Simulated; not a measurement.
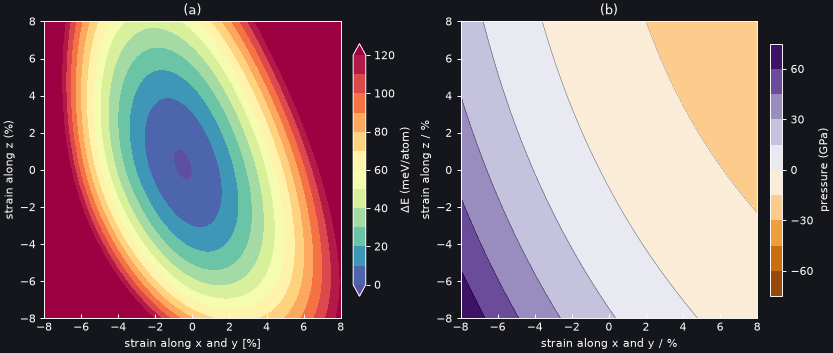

Cu (P6_3/mmc, No. 194; 2 atoms in the cell). The cell is strained homogeneously, by one strain along x and y and another along z, with fractional coordinates fixed (x along [1 0 0], z along [0 0 1] of the conventional cell). First axis: strain along x and y. Second axis: strain along z. Grid: 5 × 5 points. Points are written as (first, second). Energies are in meV/atom, from the lowest grid point. The reference cell is the one listed in the database, not relaxed at this level. Computed with DFT PBEsol, scalar-relativistic, plane waves, PAW. Settings: cutoff 420 eV, k-mesh 24×24×12 in the order of the run's cell vectors, gaussian smearing 0.15 eV, no spin polarisation.

Panel (a) is the energy; panel (b) is the computed pressure, in GPa.

The picture shows filled contours, one colour for all values above the top of the scale. Between grid points the surface is interpolated.

How does the pressure vary over the map, and what is it at the lowest grid point?

It runs from −22 GPa at (8 %, 8 %) to 73 GPa at (−8 %, −8 %). At the lowest grid point, (0 %, 0 %), it is −2 GPa.

| strain along z ↓, strain along x and y → | −8 | −4 | 0 | 4 | 8 |
| --- | --- | --- | --- | --- | --- |
| 8 | 22 | 2 | −11 | −18 | −22 |
| 4 | 30 | 7 | −7 | −15 | −20 |
| 0 | 40 | 15 | −2 | −11 | −17 |
| −4 | 54 | 25 | 6 | −6 | −13 |
| −8 | 73 | 39 | 17 | 2 | −7 |
